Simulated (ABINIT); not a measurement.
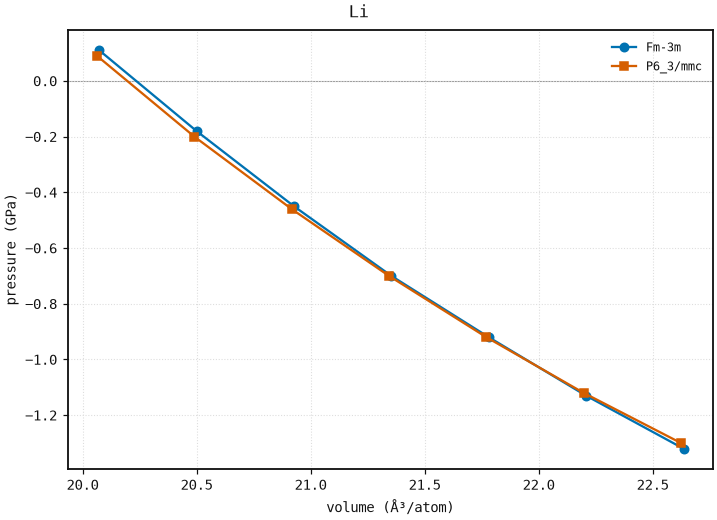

Plotted: pressure against volume, with one curve for each structure, for Li.

Calculation (ABINIT 10.8.3): plane-wave DFT, no spin polarisation; energies at scaled volumes of the given cell, shape and fractions fixed, counted from the fit's minimum, third-order Birch-Murnaghan fit. Level: PBE.

occupations Fermi–Dirac; smearing width 0.05 eV; potentials JTH PAW PBE v2.0; wave cutoff 408.2 eV.

Settings that differ: Fm-3m: k mesh 10×10×10; P6_3/mmc: k mesh 10×10×5.

Tabulate the plotted points.

Fm-3m:
```
volume (Å³/atom)  pressure (GPa)
           20.07            0.11
           20.50           -0.18
           20.93           -0.45
           21.35           -0.70
           21.78           -0.92
           22.21           -1.13
           22.64           -1.32
```

P6_3/mmc:
```
volume (Å³/atom)  pressure (GPa)
           20.06            0.09
           20.49           -0.20
           20.92           -0.46
           21.34           -0.70
           21.77           -0.92
           22.20           -1.12
           22.62           -1.30
```

Note: pressures at fixed basis lie under the slope of the energies.

Run times: of two timed runs behind this (PBE equation of state), the shorter needed 21 s of wall time and the longer 40 s, on one thread of Arm Neoverse V1. Launch command: `abinit run.abi > log 2>&1`. The hosts were shared, so the times are rough.
